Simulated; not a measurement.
Consider ScAl.

```
CELL_PARAMETERS angstrom
-3.29071 0.00000 0.00000
0.00000 0.00000 -4.33681
0.00000 -17.01727 0.00000
ATOMIC_POSITIONS crystal
Sc 0.00000 0.50000 0.05649
Sc 0.50000 0.50000 0.73278
Sc 0.00000 0.00000 0.26722
Sc 0.50000 0.00000 0.94351
Al 0.00000 0.50000 0.88321
Al 0.50000 0.50000 0.20692
Al 0.00000 0.00000 0.79308
Al 0.50000 0.00000 0.11679
```

Space group Pmmn; a cell that goes back to a database of computed crystals (as listed there, or changed since), not necessarily the ambient phase; not relaxed (largest force 0.6 eV/Å).

These are results of an electronic-structure code, DFT PBEsol, scalar-relativistic, plane waves, PAW, not measurements.

**Predict the valence pseudo-density and electron localisation function between the atoms.**

Al–Al (2.66 Å): ρ is about 0.26 e/Å³ halfway; the ELF peaks at about 0.80 between the atoms.

**Does the calculation give a band gap?**

It is gapless in this calculation (a metal or semimetal).

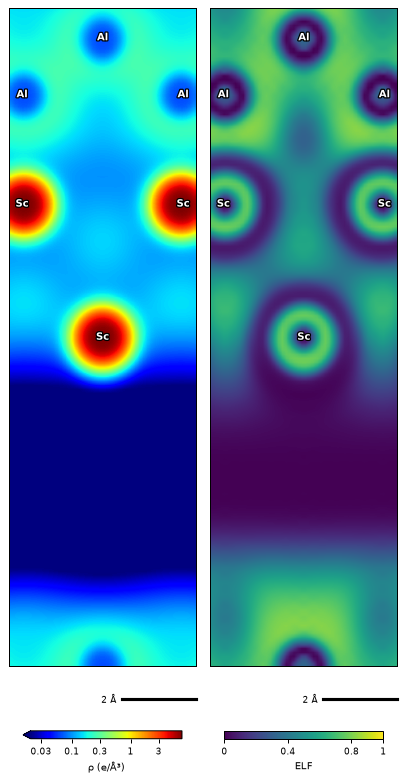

Computed valence pseudo-density and electron localisation function on the (100) plane of the conventional cell, in this order. 

The density is the valence pseudo-density of a PAW calculation; it isn't the true density close to the nuclei.

The PBEsol single point behind this (8 atoms in its input) took 32 s of wall time on 2 threads of Intel Xeon 6975P-C (Granite Rapids), with a peak memory of 1.1 GiB. Launch command: `dft run input.yaml --threads 2 --pin off --max-ram 5120MiB --backend cpu --events-out ev --progress --plain --runs-dir out`. The host was shared, so the time is rough. The program was a development build.
